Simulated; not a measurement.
System: GdMgGa (amorphous cell), 18 atoms in the cell.

```
Ga Gd Mg
1.0
     7.47734    0.00000    0.00000
     0.00000    7.47734    0.00000
     0.00000    0.00000    7.47734
Ga Gd Mg
6 6 6
Direct
  0.79395 0.36699 0.43291
  0.37581 0.99871 0.65100
  0.17545 0.26723 0.89800
  0.29835 0.84373 0.36675
  0.88271 0.80403 0.92852
  0.39807 0.51121 0.90577
  0.06939 0.61159 0.64600
  0.99085 0.08683 0.20492
  0.62063 0.67961 0.63810
  0.61714 0.65171 0.20262
  0.06731 0.57698 0.19961
  0.98677 0.07640 0.62786
  0.27122 0.86587 0.97146
  0.36974 0.34677 0.54354
  0.40624 0.26699 0.17713
  0.79176 0.38284 0.90336
  0.62718 0.04185 0.39997
  0.62354 0.03955 0.92405
```

Level of theory: DFT PBEsol, scalar-relativistic, plane waves, PAW, spin-polarised, 2×2×2 k mesh, Gaussian smearing of 0.05 eV.

What Bader charges does it give?

The Bader charges are Gd from +0.86 to +0.93 e, Mg from +0.57 to +1.25 e and Ga from −2.06 to −1.44 e. Summed over the cell, Gd gives up most (5.4 e) and Ga takes most (10.2 e). The charges of the Mg atoms differ by up to 0.68 e, so they sit on unlike sites.

The run may have settled in a state above the lowest, so this need not be the ground state. The atoms aren't at rest in this cell (largest force 0.7 eV/Å), so the relaxed material can differ. Spin-orbit coupling is left out, which matters for Gd.

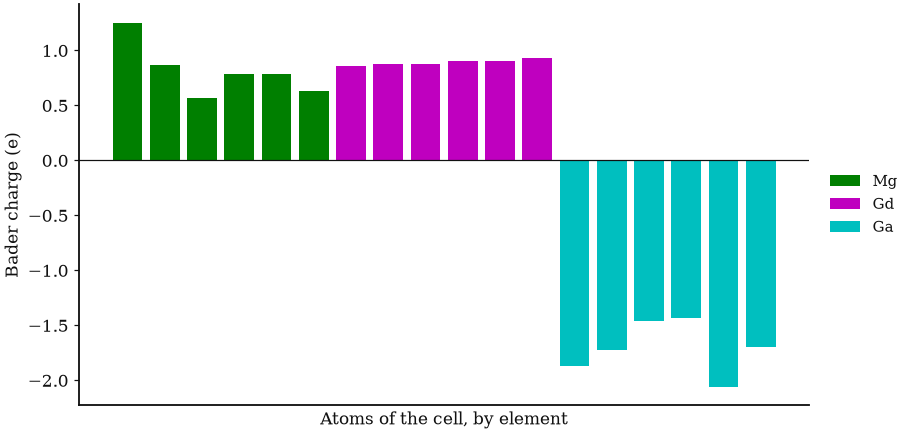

Bader charges of the atoms (positive: electrons lost).

The PBEsol single point behind this (18 atoms in its input) needed 82 s of wall time on 8 threads of Arm Neoverse V1, with a peak memory of 3.6 GiB. The command was `dft run input.yaml --threads 8 --pin off --max-ram 14336MiB --backend cpu --events-out ev --progress --plain --runs-dir out`. The host was shared, and the program was a development build.
